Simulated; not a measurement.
Ga$_{17}$HgN$_{18}$ (cell with a defect)

The calculation's input:

```
crystal:
  lattice:
    - [-4.7742026332, 2.7563871754, 5.1851995025]
    - [0.0, -5.5127743508, 5.1851995025]
    - [4.7742026331, 2.7563871755, 5.1851995025]
  atoms:
    - { symbol: Hg, position: [0.38861381, 0.7219471433, 0.38861381], spin: 0.2 }
    - { symbol: Ga, position: [0.7219471433, 0.38861381, 0.38861381] }
    - { symbol: Ga, position: [0.0552804766, 0.7219471433, 0.7219471433] }
    - { symbol: Ga, position: [0.0552804766, 0.0552804766, 0.38861381] }
    - { symbol: Ga, position: [0.38861381, 0.38861381, 0.7219471433] }
    - { symbol: Ga, position: [0.7219471433, 0.7219471433, 0.0552804766] }
    - { symbol: Ga, position: [0.7219471433, 0.0552804766, 0.7219471433] }
    - { symbol: Ga, position: [0.0552804766, 0.38861381, 0.0552804766] }
    - { symbol: Ga, position: [0.38861381, 0.0552804766, 0.0552804766] }
    - { symbol: Ga, position: [0.7775026989, 0.7775026989, 0.4441693655] }
    - { symbol: Ga, position: [0.1108360322, 0.4441693655, 0.4441693655] }
    - { symbol: Ga, position: [0.4441693655, 0.7775026989, 0.7775026989] }
    - { symbol: Ga, position: [0.4441693655, 0.1108360322, 0.4441693655] }
    - { symbol: Ga, position: [0.7775026989, 0.4441693655, 0.7775026989] }
    - { symbol: Ga, position: [0.1108360322, 0.7775026989, 0.1108360322] }
    - { symbol: Ga, position: [0.1108360322, 0.1108360322, 0.7775026989] }
    - { symbol: Ga, position: [0.4441693655, 0.4441693655, 0.1108360322] }
    - { symbol: Ga, position: [0.7775026989, 0.1108360322, 0.1108360322] }
    - { symbol: "N", position: [0.5141639678, 0.8474973011, 0.5141639678], spin: 0.2 }
    - { symbol: "N", position: [0.8474973011, 0.5141639678, 0.5141639678] }
    - { symbol: "N", position: [0.1808306345, 0.8474973011, 0.8474973011] }
    - { symbol: "N", position: [0.1808306345, 0.1808306345, 0.5141639678] }
    - { symbol: "N", position: [0.5141639678, 0.5141639678, 0.8474973011] }
    - { symbol: "N", position: [0.8474973011, 0.8474973011, 0.1808306345] }
    - { symbol: "N", position: [0.8474973011, 0.1808306345, 0.8474973011] }
    - { symbol: "N", position: [0.1808306345, 0.5141639678, 0.1808306345] }
    - { symbol: "N", position: [0.5141639678, 0.1808306345, 0.1808306345] }
    - { symbol: "N", position: [0.5697195234, 0.5697195234, 0.23638619], spin: 0.2 }
    - { symbol: "N", position: [0.9030528567, 0.23638619, 0.23638619] }
    - { symbol: "N", position: [0.23638619, 0.5697195234, 0.5697195234], spin: 0.2 }
    - { symbol: "N", position: [0.23638619, 0.9030528567, 0.23638619], spin: 0.2 }
    - { symbol: "N", position: [0.5697195234, 0.23638619, 0.5697195234] }
    - { symbol: "N", position: [0.9030528567, 0.5697195234, 0.9030528567] }
    - { symbol: "N", position: [0.9030528567, 0.9030528567, 0.5697195234] }
    - { symbol: "N", position: [0.23638619, 0.23638619, 0.9030528567] }
    - { symbol: "N", position: [0.5697195234, 0.9030528567, 0.9030528567] }
  host:
    lattice:
      - [3.1828017554, 0.0, 0.0]
      - [-1.5914008777, 2.7563871754, 0.0]
      - [0.0, 0.0, 5.1851995025]
    atoms:
      - { symbol: Ga, position: [0.6666666667, 0.3333333333, 0.4991747632] }
      - { symbol: Ga, position: [0.3333333333, 0.6666666667, 0.9991747632] }
      - { symbol: "N", position: [0.6666666667, 0.3333333333, 0.8758252368] }
      - { symbol: "N", position: [0.3333333333, 0.6666666667, 0.3758252368] }
basis:
  ecutwfc: 420
  xc_grid: 2
kpoints:
  mp_grid: { grid: [2, 2, 2], shift: [0.5, 0.5, 0.5] }
hamiltonian:
  xc: pbesol
scf:
  occupations: { method: gaussian, width: 0.02 }
  lower_state_search: "off"
output:
  forces: true
  stress: false
  eigenvalues: true
  populations: true
  charged_corrections:
    defect_position: [0.38861381, 0.72194714, 0.38861381]
    epsilon: [[10.0975, 0.0, 0.0], [0.0, 10.0975, 0.0], [0.0, 0.0, 11.2008]]
  write_density: true
  write_potential: true
  elf: true
  volumetric_format: npy
magnetization:
  spin_polarized: true
relax:
  adjacent_minimum: "off"
  f_tol: 0.03
  max_steps: 40
```

Command:

```sh
dft run input.yaml --threads 8 --pin off --max-ram 16384MiB --backend cpu --events-out ev --progress --plain --runs-dir out
```

The fields are those of the run's last geometry, not of the input's.

Spin-polarised.

Method: DFT PBEsol, scalar-relativistic, plane waves, PAW.

The density is the valence pseudo-density of a PAW calculation; it isn't the true density close to the nuclei.

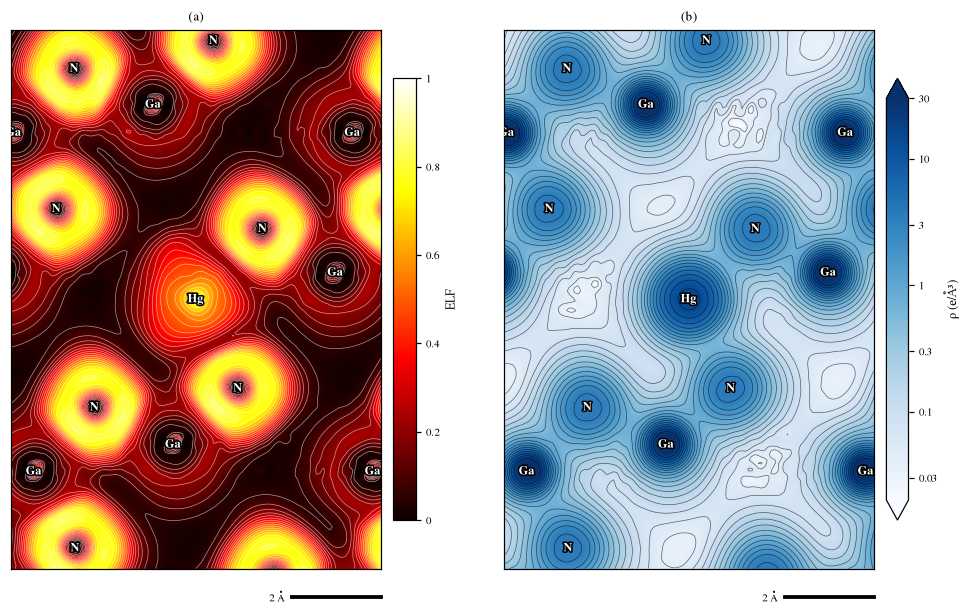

Figure 1. (a) electron localisation function; (b) valence charge density (pseudo) on the (011̄) plane of the calculation cell.

**Interpret the plot.**

Atoms in the plane: Hg, Ga and N. Ga–N (1.90 Å): ρ at the midpoint is about 0.81 e/Å³; the ELF peaks at about 0.85 in the valence shell of N, 0.6 Å from its nucleus, and is about 0.50 at the midpoint. Hg–N (2.16 Å): ρ is about 0.72 e/Å³ halfway; the ELF peaks at about 0.80 in the valence shell of N, 0.6 Å from its nucleus, and drops to about 0.20 between the two atoms. Ga–N (1.96 Å): the density is about 0.72 e/Å³ at the midpoint; the ELF peaks at about 0.85 in the valence shell of N, 0.7 Å from its nucleus, and is about 0.50 at the midpoint. Hg–N (2.20 Å): ρ is about 0.67 e/Å³ halfway; the ELF peaks at about 0.80 in the valence shell of N, 0.6 Å from its nucleus, and drops to about 0.20 between the two atoms. Between the atoms the lowest density in this plane is 0.02 e/Å³. The features right at Hg lie inside the PAW spheres, where the map follows smoothed inner orbitals and isn't to be read closely.

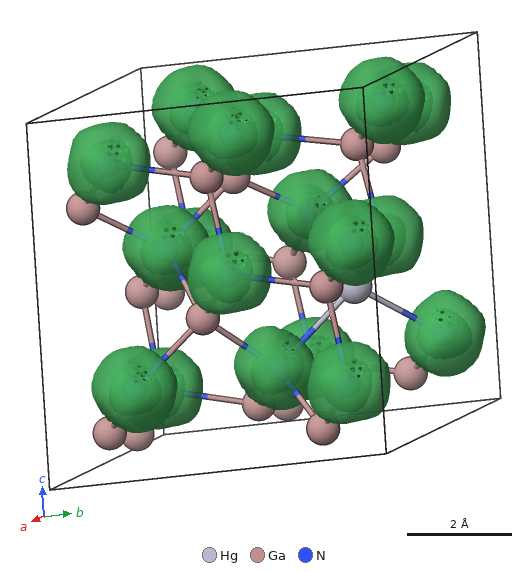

Figure 2. Isosurface of the ELF at 0.75 (green), seen slightly off an axis. Only the valence region is drawn (cores and ρ < 0.01 e/Å³ removed). Sticks mark near contacts.

**Describe the localisation domains.**

At this value the surface marks out 18 regions wrapped around N (the valence shell of each), counted in one cell of 36 atoms. Any copies at cell faces, edges or corners count once.

**Does the calculation give a band gap?**

It has no gap at the Fermi level in this calculation.

The PBEsol relaxation behind this (36 atoms in its input) took 71 s of wall time on 8 threads of Arm Neoverse V1, with a peak memory of 1.7 GiB. The machine was shared, so the time is rough. The program was a development build.
